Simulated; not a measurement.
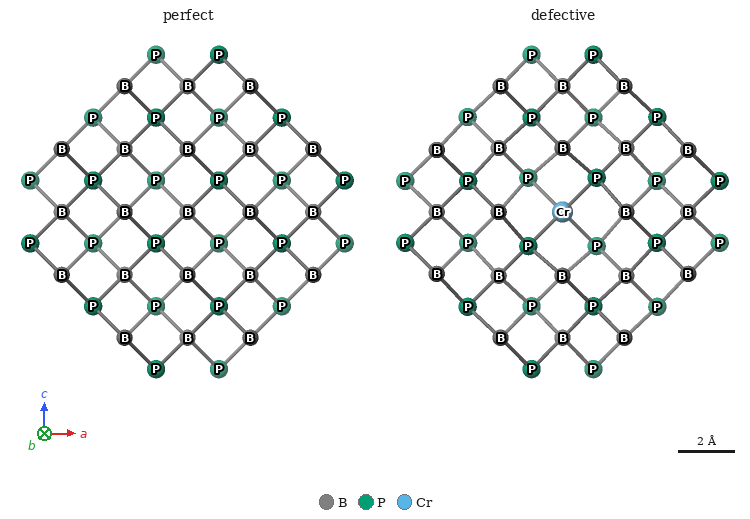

Left: perfect BP. Right: the same region with one point defect, after relaxing the atoms in a supercell of 32 sites. A ball-and-stick model of the atoms within 6.0 Å of one point, in a slice 5.0 Å thick across the line of sight, seen along the b axis.

These are results of DFT PBE, scalar-relativistic, plane waves, PAW, not measurements. Settings: plane-wave cutoff 420 eV; k-point mesh 2 × 2 × 2; occupations gaussian; smearing width 0.01 eV; mesh shifted by (0.5, 0.5, 0.5); collinear spin. The cell is small and the k-mesh coarse, so the numbers are rough. A uniform background neutralises the charged cell. The axes drawn are those of the host's conventional cell.

Which defect is it?

A boron atom is replaced by chromium.

The charge state of the cell is −1.

How does the lattice respond?

In the host the B atom has 4 P at 1.97 Å; the Cr atom ends with 4 P at 2.14 Å. Of the host's atoms, a phosphorus atom moves furthest from its site, by 0.17 Å. The cell ends without a net magnetic moment.

Wall times with 32 atoms in the input, where recorded: PBE single point, 1.7 s on 4 threads of Arm Neoverse V2; PBE relaxation, 44 s on 4 threads of Arm Neoverse V1. Each time covers all that its run computed. The machines were shared, so the times are rough. The program was a development build.
